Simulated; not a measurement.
The coordinates of a crystal:

```cif
data_structure
_symmetry_space_group_name_H-M 'P 1'
_symmetry_Int_Tables_number 1
_cell_length_a 4.0896
_cell_length_b 4.0896
_cell_length_c 38.7705
_cell_angle_alpha 90.000
_cell_angle_beta 90.000
_cell_angle_gamma 120.000
_cell_volume 561.56
loop_
_atom_site_label
_atom_site_type_symbol
_atom_site_fract_x
_atom_site_fract_y
_atom_site_fract_z
_atom_site_occupancy
Se1 Se 0.66667 0.33333 0.19345 1
In1 In 0.33333 0.66667 0.22623 1
In2 In 0.33333 0.66667 0.29911 1
Se2 Se 0.66667 0.33333 0.33189 1
Se3 Se 0.33333 0.66667 0.43078 1
In3 In 0.66667 0.33333 0.46356 1
In4 In 0.66667 0.33333 0.53644 1
Se4 Se 0.33333 0.66667 0.56922 1
Se5 Se 0.66667 0.33333 0.66811 1
In5 In 0.33333 0.66667 0.70089 1
In6 In 0.33333 0.66667 0.77377 1
Se6 Se 0.66667 0.33333 0.80655 1
```

**Give a crystallographic description of this input.**

The stoichiometry is InSe. Cell content 6 In, 6 Se; Z = 6. Each Se has three In in a trigonal pyramidal arrangement at 2.68 Å. Each In atom has three Se and one In in a distorted tetrahedral arrangement (2.68 Å to Se, 2.83 Å to In) around it. The bonds build InSe layers parallel to (001).

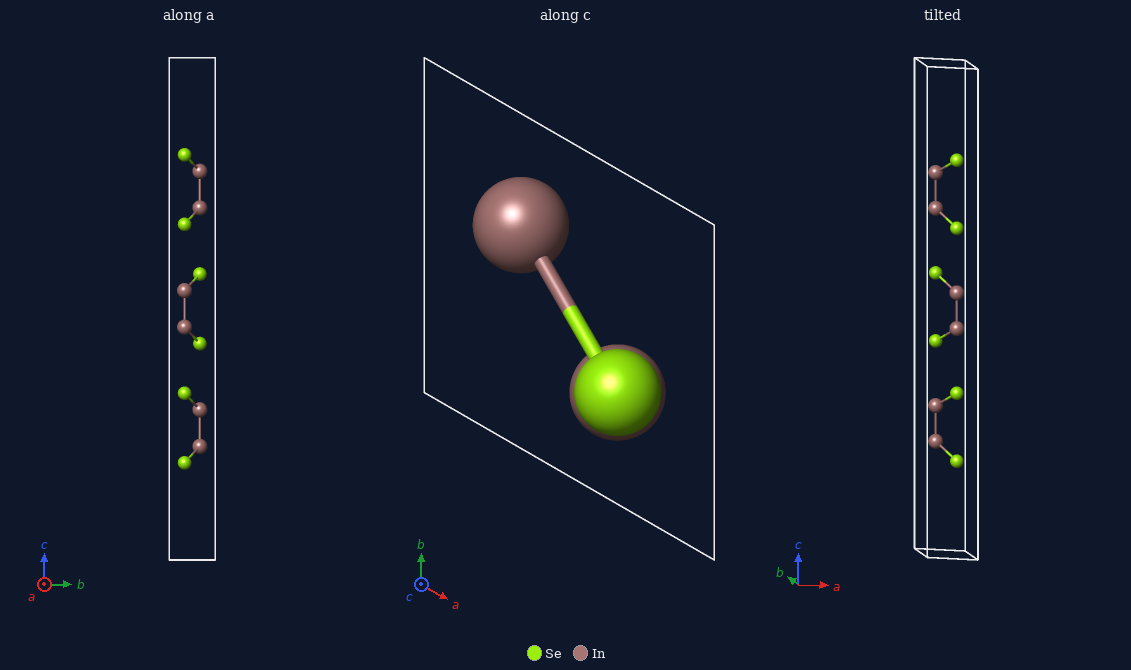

View along the a axis, along the c axis and slightly off an axis, drawn as a ball-and-stick model. Atoms at the boundary of the simulation cell (the box) are drawn once for each face, edge or corner they touch. Colours: indium brown, selenium green.

The structure was taken from a structure as deposited in the Crystallography Open Database, from which, or from its relaxed cell, a slab was cut. The atoms were relaxed in a fixed cell with DFT PBE, scalar-relativistic, plane waves, PAW.

Timing: the PBE relaxation behind this (12 atoms in its input) took 5.7 min on one thread of Intel Xeon at 2.5 GHz (Skylake/Cascade Lake), with a peak memory of 1 GiB. Command: `dft run input.yaml --threads 1 --pin off --max-ram 2560MiB --backend cpu --events-out ev --progress --plain --runs-dir out`. The host was shared, and the program was a development build.
